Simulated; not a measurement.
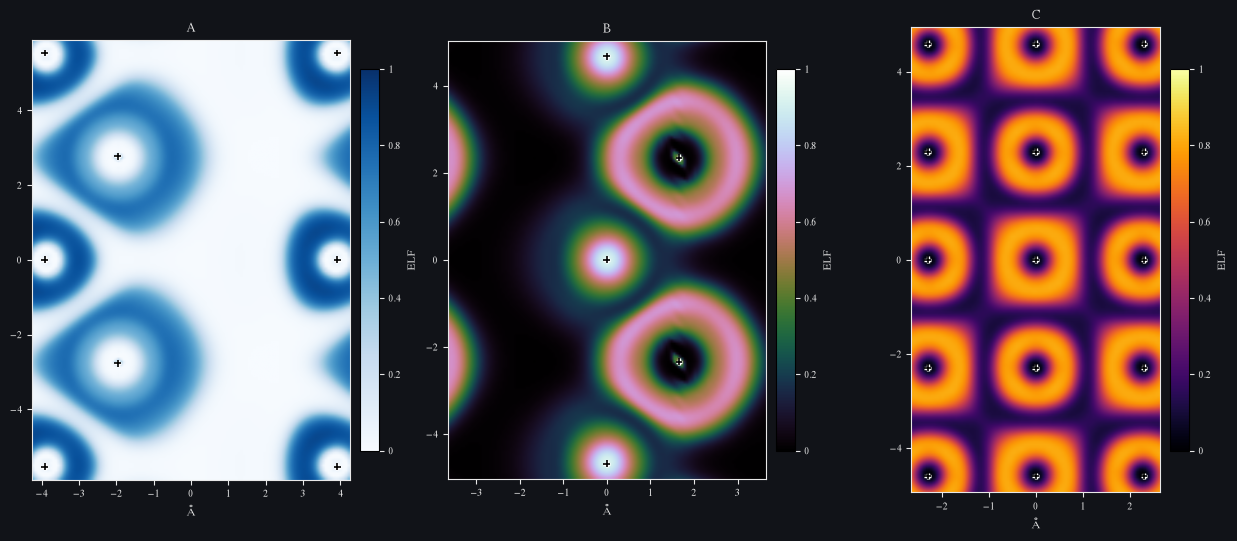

The electron localisation function of 3 systems, each on a plane through atoms (crosses mark nuclei in the plane).

Theory: DFT PBE, scalar-relativistic, plane waves, PAW.

System 1: BaTe, the (101) plane of the conventional cell. Space group F-43m; a cell that goes back to a database of computed crystals (as listed there, or changed since), not necessarily the ambient phase.

```
Ba Te
1.0
     7.82808    0.00000    0.00000
     0.00000    0.00000   -7.82808
     0.00000    7.82808    0.00000
Ba Te
4 4
Direct
  0.50000 0.50000 0.00000
  0.00000 0.50000 0.50000
  0.00000 0.00000 0.00000
  0.50000 0.00000 0.50000
  0.25000 0.75000 0.25000
  0.75000 0.75000 0.75000
  0.75000 0.25000 0.25000
  0.25000 0.25000 0.75000
```

System 2: CdTe, the (011) plane of the conventional cell. Space group F-43m; a cell that goes back to a database of computed crystals (as listed there, or changed since), not necessarily the ambient phase.

System 3: ZrN, the (010) plane of the conventional cell. Space group Fm-3m; computed without spin polarisation.

```cif
data_structure
_symmetry_space_group_name_H-M 'P 1'
_symmetry_Int_Tables_number 1
_cell_length_a 4.5957
_cell_length_b 4.5957
_cell_length_c 4.5957
_cell_angle_alpha 90.000
_cell_angle_beta 90.000
_cell_angle_gamma 90.000
_cell_volume 97.06
loop_
_atom_site_label
_atom_site_type_symbol
_atom_site_fract_x
_atom_site_fract_y
_atom_site_fract_z
_atom_site_occupancy
Zr1 Zr 0.00000 0.00000 0.00000 1
Zr2 Zr 0.50000 0.50000 0.00000 1
Zr3 Zr 0.50000 0.00000 0.50000 1
Zr4 Zr 0.00000 0.50000 0.50000 1
N1 N 0.50000 0.00000 0.00000 1
N2 N 0.00000 0.50000 0.00000 1
N3 N 0.00000 0.00000 0.50000 1
N4 N 0.50000 0.50000 0.50000 1
```

Which map belongs to which system?

Panel A is system 1, BaTe: the plane holds Ba and Te. Ba–Te (3.39 Å): the ELF peaks at about 0.75 in the valence shell of Te, 1.3 Å from its nucleus, and drops to about 0.15 between the two atoms (no localised pair shows between them). Panel B is system 2, CdTe: the plane holds Cd and Te. Cd–Te (2.87 Å): the ELF is about 0.50 at the midpoint and 0.15 at its lowest between the atoms. Panel C is system 3, ZrN: the plane holds Zr and N. Zr–N (2.30 Å): the ELF peaks at about 0.80 in the valence shell of N, 0.7 Å from its nucleus, and drops to about 0.15 between the two atoms: no shared electron pair shows on this line.

Time and hardware: 3 timed runs behind this (PBE cell relaxation; inputs of 2 atoms) took 11 to 39 s of wall time each, on one thread of various Arm Neoverse and Intel Xeon processors. Launch command of the longest: `dft run input.yaml --threads 1 --pin off --max-ram 3072MiB --backend cpu --events-out ev --progress --plain --runs-dir out`. The hosts were shared, so the times are rough. The program was a development build.
